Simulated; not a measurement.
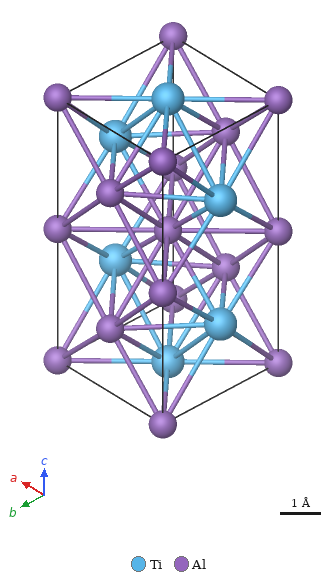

Lattice vibrations of crystalline Ti$_{3}$Al$_{5}$, space group Pmmm (No. 47), at the zone centre. The picture is a ball-and-stick view of the cell of the calculation, seen from a free direction.

The calculation used DFT LDA, scalar-relativistic, plane waves, PAW.

Input file:
```yaml
crystal:
  lattice:
    - [3.8521241995, 0.0, 0.0]
    - [0.0, 3.9557884039, 0.0]
    - [0.0, 0.0, 7.9889717528]
  atoms:
    - { symbol: Ti, position: [0.0, 0.5, 0.2646126191] }
    - { symbol: Ti, position: [0.0, 0.5, 0.7353873809] }
    - { symbol: Ti, position: [0.5, 0.5, 0.0] }
    - { symbol: Al, position: [0.0, 0.0, 0.0] }
    - { symbol: Al, position: [0.0, 0.0, 0.5] }
    - { symbol: Al, position: [0.5, 0.5, 0.5] }
    - { symbol: Al, position: [0.5, 0.0, 0.2418838216] }
    - { symbol: Al, position: [0.5, 0.0, 0.7581161784] }
basis:
  ecutwfc: 420
kpoints:
  mp_grid: { grid: [10, 10, 6] }
hamiltonian:
  xc: lda
scf:
  occupations: { method: fermi_dirac, width: 0.15 }
output:
  eigenvalues: true
phonons:
  method: dfpt
  eigenvectors: true
```

Run as
```bash
dft run input.yaml --threads 4 --pin off --max-ram 12288MiB --backend cpu --events-out ev --progress --plain --runs-dir out
```

The frequencies depend somewhat on the k-mesh and the smearing.

**Give the spectrum at this point.**

The calculation's cell holds 8 atoms, so there are 21 optical modes, in 21 levels. The optical modes span 5B₃u + 2B₂g + 2B₃g + 5B₂u + 2A_g + 5B₁u. No level is unstable.

| level | symmetry | frequency (cm⁻¹) | activity |
| --- | --- | --- | --- |
| 1 | B₃u | 183 | infrared-active |
| 2 | B₂g | 189 | Raman-active |
| 3 | B₃g | 194 | Raman-active |
| 4 | B₂u | 195 | infrared-active |
| 5 | A_g | 236 | Raman-active |
| 6 | B₁u | 239 | infrared-active |
| 7 | B₁u | 253 | infrared-active |
| 8 | B₃u | 270 | infrared-active |
| 9 | B₂u | 275 | infrared-active |
| 10 | A_g | 278 | Raman-active |
| 11 | B₃u | 285 | infrared-active |
| 12 | B₁u | 291 | infrared-active |
| 13 | B₁u | 293 | infrared-active |
| 14 | B₂u | 305 | infrared-active |
| 15 | B₂g | 318 | Raman-active |
| 16 | B₃g | 325 | Raman-active |
| 17 | B₂u | 330 | infrared-active |
| 18 | B₃u | 335 | infrared-active |
| 19 | B₁u | 340 | infrared-active |
| 20 | B₂u | 354 | infrared-active |
| 21 | B₃u | 363 | infrared-active |

In this calculation the crystal has no gap, so free carriers would screen its infrared response.

The modes drawn as arrows, 6 of the levels:

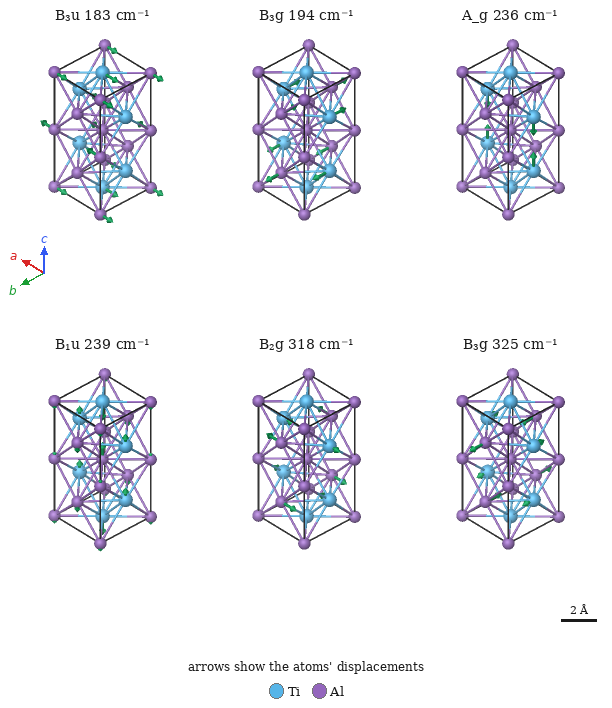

Timing: the LDA phonon run behind this took 5.3 min on 4 threads of Arm Neoverse V2, with a peak memory of 2.3 GiB. The host was shared with other jobs. The program was a development build.
